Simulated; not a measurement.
System: CdTe.

```xyz
8
Lattice="-3.0595 3.0602 0.0000 -3.0595 -3.0602 0.0000 0.0000 0.0000 12.2715" Properties=species:S:1:pos:R:3 pbc="T T T"
Cd   -3.0595    1.5294    4.6018
Cd   -3.0595    1.5294   10.7375
Cd   -3.0595   -1.5294    1.5339
Cd   -3.0595   -1.5294    7.6697
Te   -3.0595   -1.5305    4.6018
Te   -3.0595   -1.5305   10.7375
Te   -3.0595    1.5305    1.5339
Te   -3.0595    1.5305    7.6697
```

Space group I4/mmm (the run itself found Cmcm); a cell that goes back to a database of computed crystals (as listed there, or changed since), not necessarily the ambient phase; PAW files of the earlier set (soft_1).

Computed with DFT PBE, scalar-relativistic, plane waves, PAW.

What can the converged valence pseudo-density and electron localisation function tell about the bonding?

Cd–Te (3.06 Å): ρ is about 0.23 e/Å³ halfway; the ELF peaks at about 0.65 in the valence shell of Te, 1.3 Å from its nucleus, and drops to about 0.15 between the two atoms.

Does the calculation make it a metal, or give it a gap?

It is metallic or semimetallic at this level of theory: no gap opens.

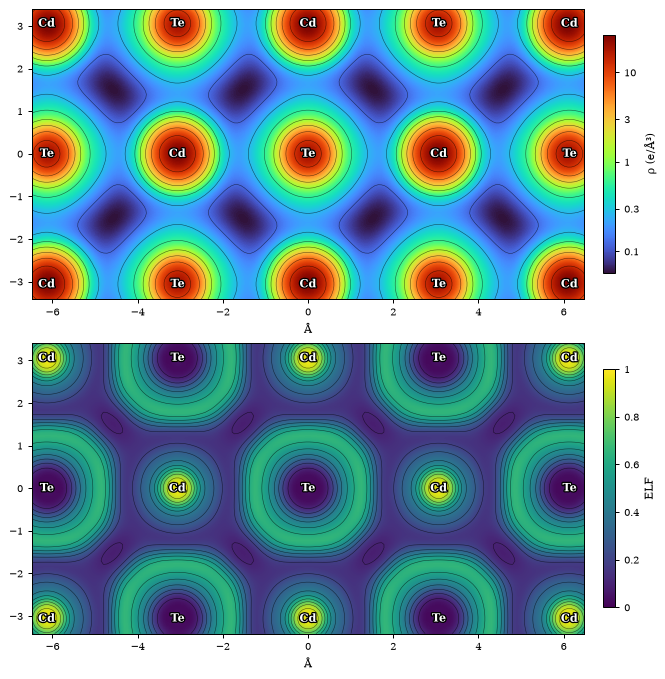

Computed valence pseudo-density and electron localisation function on the (110) plane of the calculation cell, in this order. 

The PBE single point behind this (8 atoms in its input) took 38 s (wall time) on 4 threads of Intel Xeon Platinum 8259CL (Skylake/Cascade Lake), with a peak memory of 1.4 GiB. Launch command: `dft run input.yaml --threads 4 --pin off --max-ram 8192MiB --backend cpu --events-out ev --progress --plain --runs-dir out`. The host was shared with other jobs. The program was a development build.
